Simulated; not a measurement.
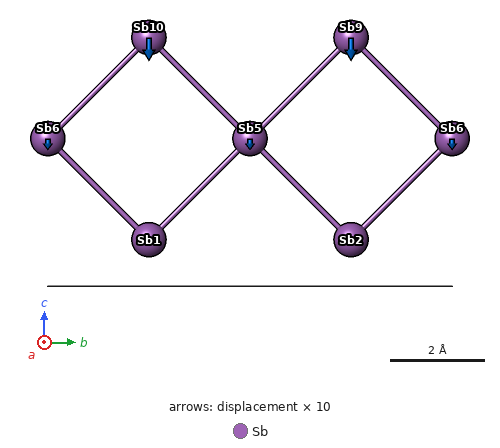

A constrained relaxation of a slab of composition Sb (cut from the Pm-3m phase). The starting structure is drawn; blue arrows show the displacements, 10 times their true length.

The picture is a ball-and-stick view of the cell of the calculation, outlined in the plane, without the vacuum, seen along the a axis.

Case: clean slab, lower planes held. The slab is the (1 1 0) face of Sb. 4 atoms are held fixed.

Theory: DFT PBE+D3(BJ), scalar-relativistic, plane waves, PAW. Set-up: plane-wave cutoff 420 eV; k-point mesh 3 × 2 × 1; occupations gaussian; smearing width 0.1 eV; no spin polarisation; dipole correction; atoms relaxed in a fixed cell; force threshold 0.03 eV/Å; at most 70 steps.

### What happened in the run?

After 1 accepted move (2 points after the start) the energy has fallen by 13.0 meV per cell of the calculation. The largest force component goes from 0.12 to 0.0014 eV/Å. The line search rejected the trial step at point 1 of the run, counted from 0. The largest moves, 0.052 Å, are those of Sb atoms. The lattice vectors keep their values. Some distances before and after: Sb–Sb 3.061 → 3.043 Å. The run took 39 s on 4 threads of Arm Neoverse V2 (shared host), peak memory 1.9 GiB.
